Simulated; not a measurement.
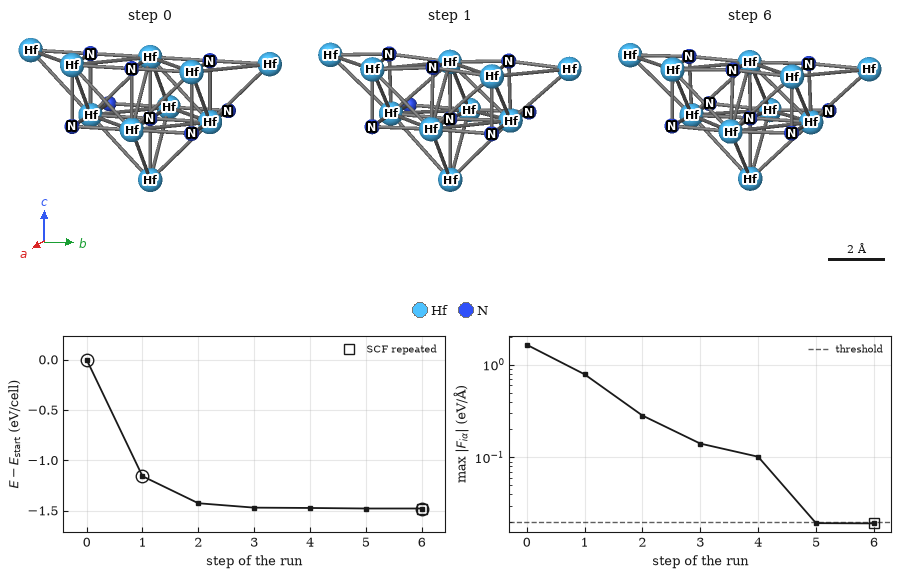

Frames of a constrained relaxation of a slab of composition HfN (cut from the Fm-3m phase), marked on the history of the run. The picture is a ball-and-stick view of the atoms within 5.0 Å of the atom that moves most (axes of the 1 × 2 repeat of the cell, outlined in the plane, without the vacuum (origin shifted)), seen slightly off an axis.

Case: stripe over 1 of 3 cells, two steps. 12 atoms are held fixed.

Method: DFT PBEsol, scalar-relativistic, plane waves, PAW.

Input
```yaml
crystal:
  lattice:
    - [13.5052255889, 0.0, 0.0]
    - [0.0, 4.501741863, 0.0]
    - [0.0, 0.0, 18.7526127945]
  atoms:
    - { symbol: Hf, position: [0.0, 0.0, 0.0799888536] }
    - { symbol: "N", position: [0.1666666667, 0.0, 0.0799888536] }
    - { symbol: Hf, position: [0.0, 0.5, 0.2000185773] }
    - { symbol: "N", position: [0.1666666667, 0.5, 0.2000185773] }
    - { symbol: Hf, position: [0.1666666667, 0.0, 0.2000185773] }
    - { symbol: "N", position: [0.0, 0.0, 0.2000185773] }
    - { symbol: Hf, position: [0.1666666667, 0.5, 0.0799888536] }
    - { symbol: "N", position: [0.0, 0.5, 0.0799888536] }
    - { symbol: Hf, position: [0.3333333333, 0.0, 0.0799888536] }
    - { symbol: "N", position: [0.5, 0.0, 0.0799888536] }
    - { symbol: Hf, position: [0.3333333333, 0.5, 0.2000185773] }
    - { symbol: "N", position: [0.5, 0.5, 0.2000185773] }
    - { symbol: Hf, position: [0.5, 0.0, 0.2000185773] }
    - { symbol: "N", position: [0.3333333333, 0.0, 0.2000185773] }
    - { symbol: Hf, position: [0.5, 0.5, 0.0799888536] }
    - { symbol: "N", position: [0.3333333333, 0.5, 0.0799888536] }
    - { symbol: Hf, position: [0.6666666667, 0.0, 0.0799888536] }
    - { symbol: "N", position: [0.8333333333, 0.0, 0.0799888536] }
    - { symbol: Hf, position: [0.6666666667, 0.5, 0.2000185773] }
    - { symbol: "N", position: [0.8333333333, 0.5, 0.2000185773] }
    - { symbol: Hf, position: [0.8333333333, 0.0, 0.2000185773] }
    - { symbol: "N", position: [0.6666666667, 0.0, 0.2000185773] }
    - { symbol: Hf, position: [0.8333333333, 0.5, 0.0799888536] }
    - { symbol: "N", position: [0.6666666667, 0.5, 0.0799888536] }
    - { symbol: Hf, position: [0.0, 0.0, 0.3200483009] }
    - { symbol: "N", position: [0.1666666667, 0.0, 0.3200483009] }
    - { symbol: Hf, position: [0.1666666667, 0.5, 0.3200483009] }
    - { symbol: "N", position: [0.0, 0.5, 0.3200483009] }
    - { symbol: Hf, position: [0.3333333333, 0.0, 0.3200483009] }
    - { symbol: "N", position: [0.5, 0.0, 0.3200483009] }
    - { symbol: Hf, position: [0.5, 0.5, 0.3200483009] }
    - { symbol: "N", position: [0.3333333333, 0.5, 0.3200483009] }
    - { symbol: Hf, position: [0.6666666667, 0.0, 0.3200483009] }
    - { symbol: "N", position: [0.8333333333, 0.0, 0.3200483009] }
    - { symbol: Hf, position: [0.8333333333, 0.5, 0.3200483009] }
    - { symbol: "N", position: [0.6666666667, 0.5, 0.3200483009] }
    - { symbol: Hf, position: [0.0, 0.5, 0.4400780246] }
    - { symbol: "N", position: [0.1666666667, 0.5, 0.4400780246] }
    - { symbol: Hf, position: [0.1666666667, 0.0, 0.4400780246] }
    - { symbol: "N", position: [0.0, 0.0, 0.4400780246] }
basis:
  ecutwfc: 420
kpoints:
  mp_grid: { grid: [3, 8, 1] }
hamiltonian:
  xc: pbesol
scf:
  occupations: { method: gaussian, width: 0.1 }
output:
  forces: true
  eigenvalues: true
  populations: true
relax:
  adjacent_minimum: "off"
  f_tol: 0.02
  max_steps: 45
  constraints: [{ sites: [0, 1, 6, 7, 8, 9, 14, 15, 16, 17, 22, 23] }]
efield:
  axis: 3
  dipole_correction: true
  ramp_width: 0.04
```

Run as
```bash
dft run input.yaml --threads 4 --pin off --max-ram 11264MiB --backend cpu --events-out ev --progress --plain --runs-dir out
```

What happens along the run?

Answer. After 5 accepted moves (6 points after the start) the energy has fallen by 1.479 eV per cell of the calculation. The largest force component left free by the constraints goes from 1.6 to 0.019 eV/Å. 1 step only repeated the SCF at the same geometry. The largest moves, 0.19 Å, are those of Hf37 and Hf39. Hf37 goes at 19° to the normal (−c side). By element the largest moves are Hf 0.19 Å, N 0.17 Å. The lattice vectors keep their values. Some distances before and after: Hf37–N38 2.251 → 2.048 Å, Hf25–Hf27 3.183 → 3.386 Å, N26–Hf39 2.251 → 2.059 Å, Hf25–N26 2.251 → 2.395 Å. Among the angles between lasting bonds that change: Hf25–N28–Hf25 180.0° → 172.7°, Hf35–N28–Hf37 90.0° → 95.4°, Hf27–N28–Hf35 180.0° → 175.2°. From step 0 to 1: Hf atoms move most (0.19 Å), energy −1.158 eV per cell of the calculation. From step 1 to 6: Hf atoms move most (0.10 Å), energy −0.321 eV per cell of the calculation.

```csv
step,"E − E(0), meV/atom","largest force component, eV/Å",note
0,0.00,1.6411,
1,-28.95,0.7867,
2,-35.67,0.2825,
3,-36.77,0.1407,
4,-36.85,0.1015,
5,-36.98,0.0195,
6,-36.98,0.0194,"same geometry, SCF repeated"
```

The PBEsol relaxation behind this (40 atoms in its input) took 11 min of wall time on 4 threads of Intel Xeon 6975P-C (Granite Rapids), with a peak memory of 7.9 GiB. The host was shared, so the time is rough. The program was a development build.
